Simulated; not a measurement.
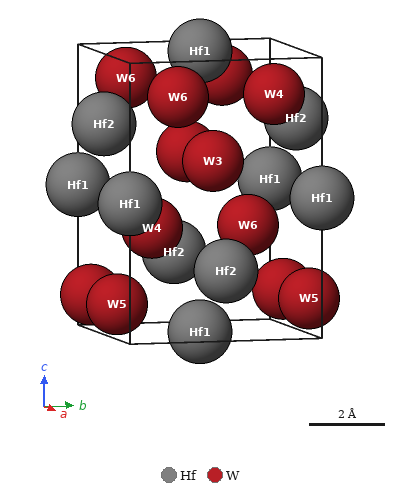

Figure 1. The structure as given in the input (spheres-only view of the cell 2 times as large as that of the calculation, set on its symmetry axes, seen slightly off an axis; atoms are numbered from 1 in the order of the input). An atom can appear more than once, as a periodic image.

## Geometry relaxation, with input and output: HfW$_{2}$ (part 1 of 2)

- system: HfW$_{2}$ (Imma, 6 atoms in the cell)
- method: DFT PBEsol, scalar-relativistic, plane waves, PAW

The structure derives from an entry of the Crystallography Open Database. The run did not end well. It belongs to a series of runs on one base structure; here: uniaxial strain along c, a, b and atoms relaxed: -4.5 %. Figures and captions count atoms from 1; the log counts them from 0 in places.

### The input
```yaml
crystal:
  lattice:
    - [-0.106055098, 3.7072148697, 3.8132699677]
    - [3.7072148697, -0.106055098, 3.8132699677]
    - [3.6011597717, 3.6011597717, 0.0]
  atoms:
    - { symbol: Hf, position: [0.499731372, 0.499731372, 0.5002727588] }
    - { symbol: Hf, position: [0.750268628, 0.750268628, 0.7497272412] }
    - { symbol: W, position: [0.125, 0.125, 0.125] }
    - { symbol: W, position: [0.625, 0.125, 0.125] }
    - { symbol: W, position: [0.125, 0.125, 0.625] }
    - { symbol: W, position: [0.125, 0.625, 0.125] }
basis:
  ecutwfc: 420
kpoints:
  mp_grid: { grid: [8, 8, 8] }
hamiltonian:
  xc: pbesol
scf:
  occupations: { method: gaussian, width: 0.1 }
output:
  forces: true
  stress: true
  eigenvalues: true
  write_density: true
  write_potential: true
  elf: true
  volumetric_format: npy
relax:
  adjacent_minimum: "off"
  f_tol: 0.008
  max_steps: 40
  cell: { stress_tol: 0.015, fix: [c, angles] }
```

Machine: 1 thread of Arm Neoverse V1, 24 GiB of memory available, shared host.

Run as:
```bash
dft run input.yaml --threads 1 --pin off --max-ram 2560MiB --backend cpu --events-out ev --progress --plain --runs-dir out
```

### What the program printed
```
Warning: the atoms were moved onto the symmetric positions of the space group found under crystal.symmetry.tolerance 1.0e-5 (fractional; no operation is sought that the atoms, as they stand in a round, miss by more than twice it, and no atom is moved by as much as it), and the run uses the moved positions. Before a round's move an operation carried an atom to 4.21e-5 Å from where it should land, the largest such distance. Atom 0 (counting from 0) moved farthest, by 2.10e-5 Å; the longest move in fractions of the cell, of whichever atom, is 0.41 of the tolerance, in 1 round. To run the atoms as typed, lower crystal.symmetry.tolerance until the operations that they miss are no longer found, or set crystal.symmetry.detect: false (a key that needs symmetry detection or time reversal refuses this as the deck is read). The positions used, in the order of the run's atom list: position: [0.499731372, 0.499731372, 0.500268628]; position: [0.750268628, 0.750268628, 0.749731372]; position: [0.125, 0.125, 0.125]; position: [0.625, 0.125, 0.125]; position: [0.125, 0.125, 0.625]; position: [0.125, 0.625, 0.125];
Warning: crystal.symmetry: narrowed to the stabiliser of the fixed cell quantities (relax.cell.fix) — unitary ops 8 → 4. The narrowing is safe, since a smaller group never makes results wrong: the run goes on under it, on as many k-points as the starting group would need, or more. Excluded: 4 operations that would move a fixed cell quantity at a test strain (relax.cell.fix fixes c, alpha, beta, gamma). The cell can leave their symmetry as it relaxes.
Engine: dft, aarch64-unknown-linux-gnu
Pseudopotentials: kind: paw
Pseudopotential: Hf, paw, valence charge 26, recommended cutoff 420 eV (normal), Hf.paw
Pseudopotential: W, paw, valence charge 14, recommended cutoff 420 eV (normal), W.paw
Functional definition: PBEsol
  exchange = pbesol_x
  correlation = pbesol_c
Crystal: 6 atoms, lattice volume = 104.729 Å³
Basis set: ecut = 420 eV, 2021 PW (Γ), exchange–correlation on 72×72×72 points (8 copies of the dense FFT grid, shifted against one another)
Bands: 65, of which v1, the nominal top of the filled ones, is band 54 counted from 1 (53 counted from 0)
Symmetry: 4 space group operations
k-points: 150 of 512
Non-local potential: Hf, projectors of the file, l = 0: 3, l = 1: 2, l = 2: 2, l = 3: 3
Non-local potential: W, projectors of the file, l = 0: 3, l = 1: 2, l = 2: 2, l = 3: 1
PAW form: soft (Blöchl's): semilocal exchange-correlation on the pseudo side does not see the compensation charge
PAW frozen core: Hf, regenerated for the run's functional, and the local potential with it (the file was generated under x = pbe(κ = 0.804, μ = 0.2195149727645171), c = pbe(β = 0.06672455060314922))
PAW frozen core: W, regenerated for the run's functional, and the local potential with it (the file was generated under x = pbe(κ = 0.804, μ = 0.2195149727645171), c = pbe(β = 0.06672455060314922))
PAW one-centre angular grid: Hf, 590 points (default); XC on 64 Gauss nodes
PAW one-centre angular grid: W, 590 points (default); XC on 64 Gauss nodes
Initial density: superposition of atomic densities (neutral atoms: chi_scale 0, normalization atom), corrected by the library's trained network
Initial wavefunctions: pseudopotential atomic-orbital guess
Functional: x = pbesol(κ = 0.804, μ = 0.12345679012345678), c = pbesol(β = 0.046)
SCF iter   1: F=—  HF=-72223.058350 eV  |F-HF|=—  |Δ(HF+E_count)|=         —  Δρ=3.01e-3  dr2=7.64e-3  ethr=1.77e-3  ⟨swp⟩=4.8  Hψ=36394  notcnv=0  defer=30
preconditioner: auto → Kerker (q_TF=auto, 2.742 Å⁻¹)  [metal: Δε(μ)=0.013 eV  Ē_g=13.033 eV  σ=0.100 eV  W_gap=0.08  n_scr=30 (ndim 8)  ℏωp=30.8 eV  f_vac=0.000  D(μ)=2.17/eV (n_scr^D=14)]
SCF iter   2: F=—  HF=-72223.057264 eV  |F-HF|=—  |Δ(HF+E_count)|=   1.09e-3  Δρ=1.74e-3  dr2=2.65e-3  ethr=7.07e-6  ⟨swp⟩=2.9  Hψ=18451  notcnv=0  defer=35
SCF iter   3: F=—  HF=-72223.057117 eV  |F-HF|=—  |Δ(HF+E_count)|=   1.46e-4  Δρ=4.67e-4  dr2=2.43e-4  ethr=2.45e-6  ⟨swp⟩=2.0  Hψ=13596  notcnv=0  defer=35
SCF iter   4: F=—  HF=-72223.056836 eV  |F-HF|=—  |Δ(HF+E_count)|=   2.81e-4  Δρ=1.53e-4  dr2=1.74e-5  ethr=2.25e-7  ⟨swp⟩=2.1  Hψ=16727  notcnv=0  defer=35
SCF iter   5: F=—  HF=-72223.056836 eV  |F-HF|=—  |Δ(HF+E_count)|=   8.05e-7  Δρ=3.45e-5  dr2=1.19e-6  ethr=1.61e-8  ⟨swp⟩=2.0  Hψ=16715  notcnv=0  defer=35
SCF iter   6: F=-72223.056835 eV  HF=-72223.056835 eV  |F-HF|=5.06e-8  |Δ(HF+E_count)|=   3.13e-7  Δρ=9.35e-6  dr2=9.16e-8  ethr=9.26e-11  ⟨swp⟩=11.8  Hψ=72494  notcnv=0
SCF 1 converged in 6 iterations: F = -72223.056835 eV  dr2 = 9.16e-8
  greatest PAW one-centre occupation: 1.000 electrons in one spin orbital (limit 2), on the W atom at site 5 (counted from 0), in its partial waves of l = 0
relax step   1: F+E_penalty+E_count = -72223.05683517 eV  Δ(F+E_penalty+E_count) = +0.000e0 eV  max|allowed force component| = 1.366e-2 eV/Å  Δτ_max = 0.0000 Å  P = +6.029 GPa  Ω = 104.729 Å³  fix = [c, alpha, beta, gamma]  reactions: c +14.808 GPa; alpha +0.693, beta +0.693, gamma -0.805 GPa/rad  (6 SCF iters, dr2 threshold 1.00e-7 eV, accepted)
Crystal: 6 atoms, lattice volume = 106.689 Å³
Basis set: ecut = 420 eV, 2069 PW (Γ), exchange–correlation on 72×72×72 points (8 copies of the dense FFT grid, shifted against one another)
Initial density: handed on by an earlier stage of this run
Initial wavefunctions: those handed on with the density
iter 1 solved again at ethr=1.30e-5 eV; its pass at ethr=3.10e-3 eV (dr2=1.41e-2 eV) is discarded
SCF iter   1: F=—  HF=-72223.048543 eV  |F-HF|=—  |Δ(HF+E_count)|=         —  Δρ=2.29e-3  dr2=1.49e-2  ethr=1.30e-5  ⟨swp⟩=1.3  Hψ=42930  notcnv=0
preconditioner: auto → Kerker (q_TF=auto, 2.734 Å⁻¹)  [metal: Δε(μ)=0.002 eV  Ē_g=12.996 eV  σ=0.100 eV  W_gap=0.01  n_scr=30 (ndim 8)  ℏωp=30.5 eV  f_vac=0.000  D(μ)=2.15/eV (n_scr^D=14)]
SCF iter   2: F=—  HF=-72223.046886 eV  |F-HF|=—  |Δ(HF+E_count)|=   1.66e-3  Δρ=1.31e-3  dr2=4.81e-3  ethr=1.30e-5  ⟨swp⟩=1.1  Hψ=9766  notcnv=0
SCF iter   3: F=—  HF=-72223.046052 eV  |F-HF|=—  |Δ(HF+E_count)|=   8.34e-4  Δρ=2.39e-4  dr2=9.67e-5  ethr=4.46e-6  ⟨swp⟩=2.0  Hψ=14201  notcnv=0
SCF iter   4: F=—  HF=-72223.045969 eV  |F-HF|=—  |Δ(HF+E_count)|=   8.26e-5  Δρ=1.38e-4  dr2=2.15e-5  ethr=8.95e-8  ⟨swp⟩=2.0  Hψ=17247  notcnv=0
SCF iter   5: F=—  HF=-72223.045971 eV  |F-HF|=—  |Δ(HF+E_count)|=   1.63e-6  Δρ=4.34e-5  dr2=2.28e-6  ethr=1.99e-8  ⟨swp⟩=2.0  Hψ=17252  notcnv=0
SCF iter   6: F=-72223.045970 eV  HF=-72223.045970 eV  |F-HF|=4.55e-8  |Δ(HF+E_count)|=   6.23e-7  Δρ=7.74e-6  dr2=1.24e-7  ethr=5.56e-10  ⟨swp⟩=11.2  Hψ=83000  notcnv=0
SCF 2 converged in 6 iterations: F = -72223.045970 eV  dr2 = 1.24e-7
  Residual-converged pass: ⟨swp⟩=1.0  Hψ=10351  notcnv=0  max |occ|·‖R‖ = 7.1e-9 eV (tolerance 1.0e-8 eV)  dr2=1.24e-7  dr2_onsite=7.21e-8  max |Δocc| = 8.7e-11
relax step   2: F+E_penalty+E_count = -72223.04597027 eV  Δ(F+E_penalty+E_count) = +1.086e-2 eV  max|allowed force component| = 1.520e-2 eV/Å  Δτ_max = 0.0034 Å  P = +1.572 GPa  Ω = 106.689 Å³  energy of the carried Pulay correction = -7.087e-4 eV  fix = [c, alpha, beta, gamma]  (6 SCF iters, dr2 threshold 6.00e-7 eV, rejected (line search))
Crystal: 6 atoms, lattice volume = 105.408 Å³
Basis set: ecut = 420 eV, 2029 PW (Γ), exchange–correlation on 72×72×72 points (8 copies of the dense FFT grid, shifted against one another)
iter 1 solved again at ethr=5.46e-6 eV; its pass at ethr=3.10e-3 eV (dr2=5.90e-3 eV) is discarded
SCF iter   1: F=—  HF=-72223.061404 eV  |F-HF|=—  |Δ(HF+E_count)|=         —  Δρ=1.48e-3  dr2=6.06e-3  ethr=5.46e-6  ⟨swp⟩=2.3  Hψ=43802  notcnv=0
preconditioner: auto → Kerker (q_TF=auto, 2.739 Å⁻¹)  [metal: Δε(μ)=0.025 eV  Ē_g=13.058 eV  σ=0.100 eV  W_gap=0.14  n_scr=30 (ndim 8)  ℏωp=30.7 eV  f_vac=0.000  D(μ)=2.09/eV (n_scr^D=14)]
SCF iter   2: F=—  HF=-72223.060727 eV  |F-HF|=—  |Δ(HF+E_count)|=   6.77e-4  Δρ=8.37e-4  dr2=1.88e-3  ethr=5.46e-6  ⟨swp⟩=1.1  Hψ=9768  notcnv=0
SCF iter   3: F=—  HF=-72223.060408 eV  |F-HF|=—  |Δ(HF+E_count)|=   3.19e-4  Δρ=1.92e-4  dr2=6.79e-5  ethr=1.74e-6  ⟨swp⟩=2.0  Hψ=14195  notcnv=0
SCF iter   4: F=—  HF=-72223.060348 eV  |F-HF|=—  |Δ(HF+E_count)|=   5.99e-5  Δρ=9.60e-5  dr2=1.22e-5  ethr=6.28e-8  ⟨swp⟩=2.0  Hψ=17235  notcnv=0
SCF iter   5: F=—  HF=-72223.060350 eV  |F-HF|=—  |Δ(HF+E_count)|=   1.63e-6  Δρ=4.15e-5  dr2=2.91e-6  ethr=1.13e-8  ⟨swp⟩=2.0  Hψ=17256  notcnv=0
SCF iter   6: F=—  HF=-72223.060347 eV  |F-HF|=—  |Δ(HF+E_count)|=   2.38e-6  Δρ=5.00e-6  dr2=4.66e-8  ethr=2.69e-9  ⟨swp⟩=2.9  Hψ=17530  notcnv=0
SCF iter   7: F=—  HF=-72223.060347 eV  |F-HF|=—  |Δ(HF+E_count)|=   1.34e-8  Δρ=1.82e-6  dr2=5.37e-9  ethr=4.32e-11  ⟨swp⟩=2.0  Hψ=17225  notcnv=0
SCF iter   8: F=—  HF=-72223.060347 eV  |F-HF|=—  |Δ(HF+E_count)|=   4.42e-9  Δρ=3.37e-7  dr2=2.75e-10  ethr=4.97e-12  ⟨swp⟩=2.0  Hψ=17244  notcnv=0
SCF iter   9: F=—  HF=-72223.060347 eV  |F-HF|=—  |Δ(HF+E_count)|=  7.28e-11  Δρ=6.07e-8  dr2=4.68e-12  ethr=1.00e-12  ⟨swp⟩=5.2  Hψ=52175  notcnv=0
SCF iter  10: F=-72223.060347 eV  HF=-72223.060347 eV  |F-HF|=1.46e-11  |Δ(HF+E_count)|=  1.46e-11  Δρ=1.03e-8  dr2=1.50e-13  ethr=1.00e-12  ⟨swp⟩=5.1  Hψ=39678  notcnv=0
SCF 3 converged in 10 iterations: F = -72223.060347 eV  dr2 = 1.50e-13
relax step   3: F+E_penalty+E_count = -72223.06034724 eV  Δ(F+E_penalty+E_count) = -3.512e-3 eV  max|allowed force component| = 9.195e-3 eV/Å  Δτ_max = 0.0022 Å  P = +4.438 GPa  Ω = 105.408 Å³  energy of the carried Pulay correction = -2.471e-4 eV  fix = [c, alpha, beta, gamma]  reactions: c +13.385 GPa; alpha +0.459, beta +0.459, gamma -0.873 GPa/rad  (10 SCF iters, accepted)
Crystal: 6 atoms, lattice volume = 105.396 Å³
iter 1 solved again at ethr=1.00e-7 eV; its pass at ethr=3.10e-3 eV (dr2=1.08e-4 eV) is discarded
SCF iter   1: F=—  HF=-72223.060383 eV  |F-HF|=—  |Δ(HF+E_count)|=         —  Δρ=2.26e-4  dr2=1.03e-4  ethr=1.00e-7  ⟨swp⟩=1.8  Hψ=33161  notcnv=0
preconditioner: auto → Kerker (q_TF=auto, 2.739 Å⁻¹)  [metal: Δε(μ)=0.023 eV  Ē_g=13.041 eV  σ=0.100 eV  W_gap=0.13  n_scr=30 (ndim 8)  ℏωp=30.7 eV  f_vac=0.000  D(μ)=2.14/eV (n_scr^D=14)]
SCF iter   2: F=—  HF=-72223.060367 eV  |F-HF|=—  |Δ(HF+E_count)|=   1.57e-5  Δρ=1.25e-4  dr2=3.96e-5  ethr=9.58e-8  ⟨swp⟩=1.0  Hψ=9751  notcnv=0
SCF iter   3: F=—  HF=-72223.060351 eV  |F-HF|=—  |Δ(HF+E_count)|=   1.56e-5  Δρ=2.66e-5  dr2=1.44e-6  ethr=3.67e-8  ⟨swp⟩=2.0  Hψ=15125  notcnv=0
SCF iter   4: F=—  HF=-72223.060353 eV  |F-HF|=—  |Δ(HF+E_count)|=   1.73e-6  Δρ=1.61e-5  dr2=3.10e-7  ethr=1.33e-9  ⟨swp⟩=2.0  Hψ=17256  notcnv=0
SCF iter   5: F=—  HF=-72223.060353 eV  |F-HF|=—  |Δ(HF+E_count)|=   4.40e-7  Δρ=5.22e-6  dr2=2.32e-8  ethr=2.87e-10  ⟨swp⟩=2.1  Hψ=17249  notcnv=0
SCF iter   6: F=-72223.060353 eV  HF=-72223.060353 eV  |F-HF|=1.62e-9  |Δ(HF+E_count)|=   2.05e-9  Δρ=1.13e-6  dr2=1.13e-9  ethr=4.89e-12  ⟨swp⟩=7.9  Hψ=58069  notcnv=0
SCF 4 converged in 6 iterations: F = -72223.060353 eV  dr2 = 1.13e-9
relax step   4: F+E_penalty+E_count = -72223.06035264 eV  Δ(F+E_penalty+E_count) = -5.400e-6 eV  max|allowed force component| = 9.398e-3 eV/Å  Δτ_max = 0.0018 Å  P = +4.462 GPa  Ω = 105.396 Å³  energy of the carried Pulay correction = -2.428e-4 eV  fix = [c, alpha, beta, gamma]  reactions: c +13.409 GPa; alpha +0.462, beta +0.462, gamma -0.871 GPa/rad  (6 SCF iters, dr2 threshold 5.28e-9 eV, accepted)
Crystal: 6 atoms, lattice volume = 105.393 Å³
iter 1 solved again at ethr=2.50e-8 eV; its pass at ethr=3.10e-3 eV (dr2=2.70e-5 eV) is discarded
SCF iter   1: F=—  HF=-72223.060372 eV  |F-HF|=—  |Δ(HF+E_count)|=         —  Δρ=1.13e-4  dr2=2.56e-5  ethr=2.50e-8  ⟨swp⟩=1.8  Hψ=33214  notcnv=0
SCF iter   2: F=—  HF=-72223.060370 eV  |F-HF|=—  |Δ(HF+E_count)|=   1.47e-6  Δρ=6.27e-5  dr2=9.83e-6  ethr=2.37e-8  ⟨swp⟩=1.0  Hψ=9751  notcnv=0
SCF iter   3: F=—  HF=-72223.060366 eV  |F-HF|=—  |Δ(HF+E_count)|=   4.10e-6  Δρ=1.28e-5  dr2=3.42e-7  ethr=9.10e-9  ⟨swp⟩=2.0  Hψ=15127  notcnv=0
SCF iter   4: F=—  HF=-72223.060366 eV  |F-HF|=—  |Δ(HF+E_count)|=   1.35e-7  Δρ=7.03e-6  dr2=5.32e-8  ethr=3.17e-10  ⟨swp⟩=2.0  Hψ=17256  notcnv=0
iter 5 did not close the SCF: its close was put off for the readings that it lacked (scf_convergence_deferred on its scf_iter line)
SCF iter   5: F=-72223.060366 eV  HF=-72223.060366 eV  |F-HF|=1.35e-9  |Δ(HF+E_count)|=   9.66e-8  Δρ=2.55e-6  dr2=4.73e-9  ethr=4.93e-11  ⟨swp⟩=2.7  Hψ=17599  notcnv=0
SCF iter   6: F=-72223.060366 eV  HF=-72223.060366 eV  |F-HF|=3.06e-10  |Δ(HF+E_count)|=  2.47e-10  Δρ=5.41e-7  dr2=2.86e-10  ethr=4.38e-12  ⟨swp⟩=5.1  Hψ=58166  notcnv=0
SCF 5 converged in 6 iterations: F = -72223.060366 eV  dr2 = 2.86e-10
```

Time and hardware: the PBEsol cell relaxation behind this (6 atoms in its input) was stopped at its time limit after 7.9 min of wall time on one thread of Arm Neoverse V1. The machine was shared, and the program was a development build.
